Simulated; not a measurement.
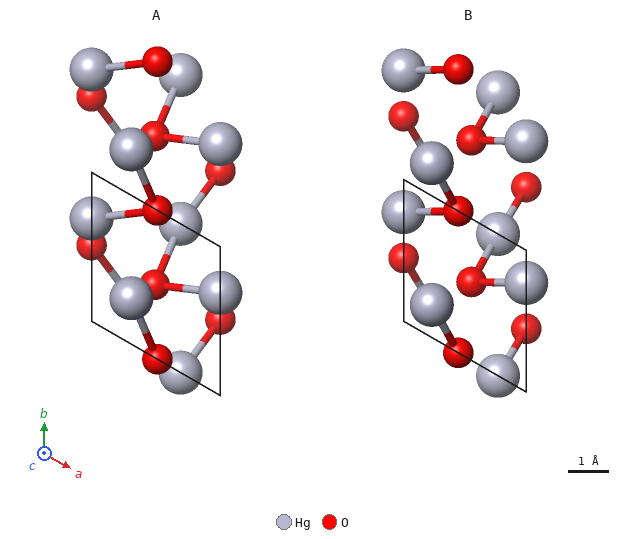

Two geometries of a crystal of HgO (a generated structure, set up in P3_121) (coarse preliminary run), drawn at one scale. One is the start of a relaxation, the other its converged end. Style: ball-and-stick. Shown: the cell of the calculation, repeated 1 × 2 × 1 with one cell outlined, along the c axis.

Method: DFT r2SCAN, scalar-relativistic, plane waves, PAW. Set-up: plane-wave cutoff 500 eV; k-point mesh 6 × 6 × 4; occupations gaussian; smearing width 0.1 eV; no spin polarisation; cell and atoms relaxed; force threshold 0.05 eV/Å; at most 60 steps.

Question: Which of the two is the end point?

Answer: Structure B is the relaxed one. Case: Te → O on all its sites, cell and atoms relaxed. Over 5 accepted moves (6 points after the start) the energy falls by 139 meV per atom. The largest force component goes from 1.1 to 0.011 eV/Å. Pressure: −11.44 GPa at the start and −0.06 GPa at the end. At 1 point the geometry stayed and the basis and grid were re-selected for the new cell (energy shift of 0.4 meV per atom at most each time). The largest moves relative to the cell, 0.29 Å, are those of Hg atoms. By element the largest moves are Hg 0.29 Å, O 0.24 Å. The drawn cell changes as follows: a = b 3.813 → 3.631 Å (−4.8 %), c 8.470 → 8.823 Å (+4.2 %); the volume changes by −5.5 %. Some distances before and after: Hg–O 2.210 → 2.033 Å. Among the angles between lasting bonds that change: O–Hg–O 169.4° → 178.6°, Hg–O–Hg 104.0° → 107.5°. The space group stays P3_121 (No. 152).

Cost: the r2SCAN cell relaxation behind this (6 atoms in its input) took 37 s of wall time on 2 threads of Intel Xeon 6975P-C (Granite Rapids), with a peak memory of 0.63 GiB. Launch command: `dft run input.yaml --threads 2 --pin off --max-ram 5120MiB --backend cpu --events-out ev --progress --plain --runs-dir out`. The host was shared, so the time is rough. The program was a development build.
